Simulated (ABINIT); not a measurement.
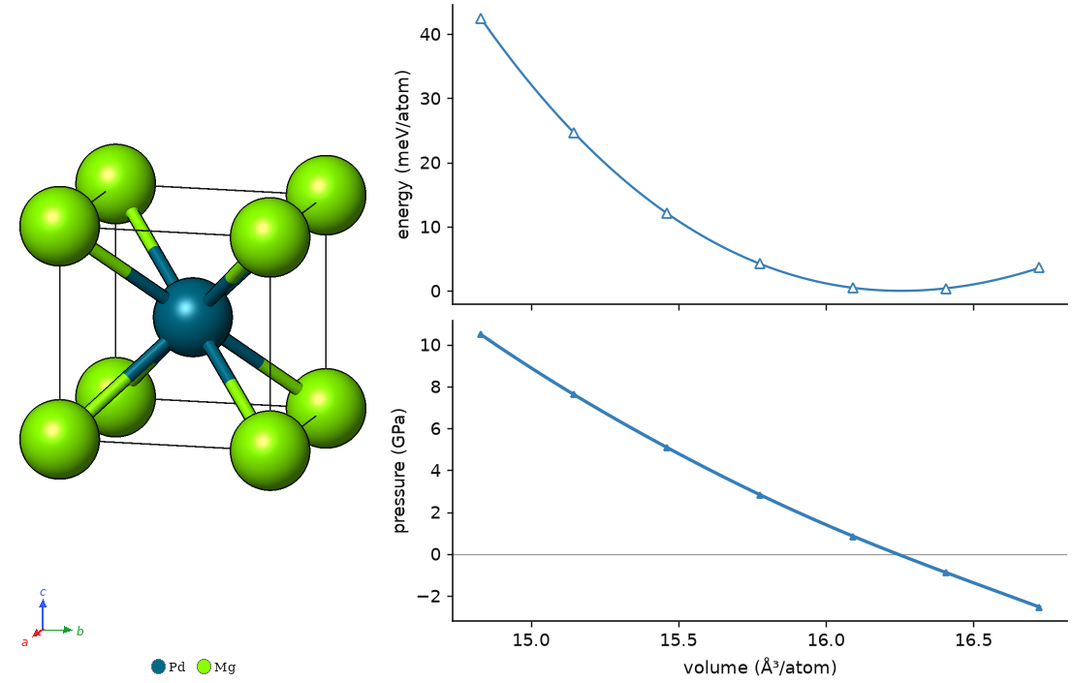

The picture above shows the energy and pressure against volume for MgPd, space group Pm-3m (No. 221). The conventional cell is drawn beside the plot.

The given structure:
```
Pd Mg
1.0
     3.16000    0.00000    0.00000
     0.00000    3.16000    0.00000
     0.00000    0.00000    3.16000
Pd Mg
1 1
Direct
  0.50000 0.50000 0.50000
  0.00000 0.00000 0.00000
```

Method: plane-wave DFT, no spin polarisation; energies at scaled volumes of the given cell, shape and fractions fixed, counted from the fit's minimum, third-order Birch-Murnaghan fit (ABINIT 10.8.3). Level: PBE.

k mesh 8×8×8; occupations Fermi–Dirac; smearing width 0.05 eV; potentials JTH PAW PBE v2.0; wave cutoff 598.7 eV; program settings ecut fine grid 1197.3 eV.

### What equilibrium volume and bulk modulus follow from the curve?

A third-order Birch–Murnaghan fit gives V0 = 16.25 Å³/atom, B0 = 89.9 GPa and B′ = 5.3.

### What does the pressure do across the range?

It falls from 10.48 GPa at volume 14.83 Å³/atom to −2.54 GPa at 16.72 Å³/atom, and changes sign near 16.25 Å³/atom.

Keep in mind: pressures at fixed basis lie under the slope of the energies.

The computed values:

```csv
volume (Å³/atom),energy (meV/atom),pressure (GPa)
14.83,42.45,10.48
15.15,24.59,7.61
15.46,12.05,5.08
15.78,4.21,2.82
16.09,0.54,0.84
16.41,0.29,-0.90
16.72,3.61,-2.54
```

Time and hardware: the PBE equation of state behind this (2 atoms in its input) needed 2.8 min (wall time) on one thread of Intel Xeon Platinum 8488C (Sapphire Rapids). The command was `abinit run.abi > log 2>&1`. The host was shared with other jobs, which can slow a run.
